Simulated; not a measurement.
System: SiO₂, space group P4_2/mnm (No. 136).

The given structure:
```
CELL_PARAMETERS angstrom
4.23612 0.00000 0.00000
0.00000 4.23612 0.00000
0.00000 0.00000 2.69048
ATOMIC_POSITIONS crystal
Si 0.50000 0.50000 0.50000
Si 0.00000 0.00000 0.00000
O 0.69302 0.69302 0.00000
O 0.19302 0.80698 0.50000
O 0.30698 0.30698 0.00000
O 0.80698 0.19302 0.50000
```

Calculation: one atom of a crystal moved over a plane, all else fixed, by plane-wave density functional theory with PAW datasets, free energies less that of the undisturbed cell. Level: PBE, no spin polarisation.

wave cutoff 420 eV; k mesh 6×6×8; occupations Gaussian; smearing width 0.05 eV; k shift (0, 0, 0) (mesh steps); start relaxed; moved atom 1; direction 1 (1, 0, 0) (Cartesian unit vector); direction 2 (0, 0, 1) (Cartesian unit vector).

What does the calculation give for the map of the energy change over displacement d2 and displacement d1? The grid: displacement d2 −0.45, −0.225, 0, 0.225, 0.45 Å; displacement d1 −0.45, −0.225, 0, 0.225, 0.45 Å.

At the origin the energy is lower than all eight neighbouring grid points, so a minimum lies at or close to the given structure. The energy change is least, 0.00 eV/cell, at displacement d2 of 0 Å and displacement d1 of 0 Å, and largest, 7.24 eV/cell, at displacement d2 of −0.45 Å and displacement d1 of −0.45 Å (and at equivalent points).

Energy change (eV/cell); rows displacement d1 (Å), columns displacement d2 (Å):
```csv
,-0.45,-0.225,0,0.225,0.45
-0.45,7.24,3.66,2.71,3.66,7.24
-0.225,3.84,1.40,0.72,1.40,3.84
0,2.52,0.56,0.00,0.56,2.52
0.225,3.84,1.40,0.72,1.40,3.84
0.45,7.24,3.66,2.71,3.66,7.24
```

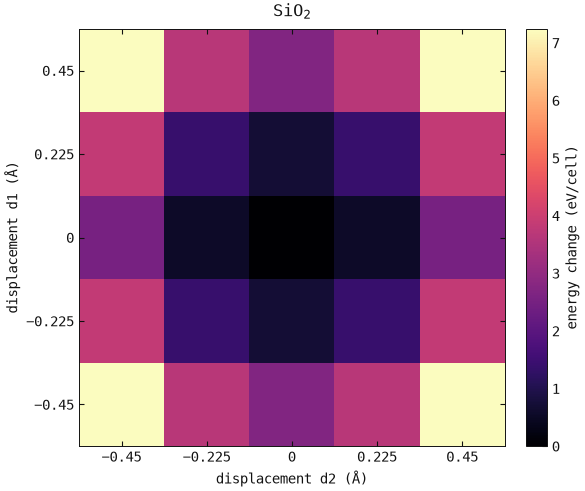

Time and hardware: 9 of the runs behind this (PBE single point; inputs of 6 atoms) took 1 to 10 s of wall time each (median 2.1 s), on 1 to 2 threads of AMD EPYC 7571 or AMD EPYC 9R45 (Zen 5). Launch command of the longest: `dft run input.yaml --threads 1 --pin off --max-ram 2560MiB --backend cpu --events-out ev --progress --plain --runs-dir out`. The hosts were shared, so the times are rough. The program was a development build.
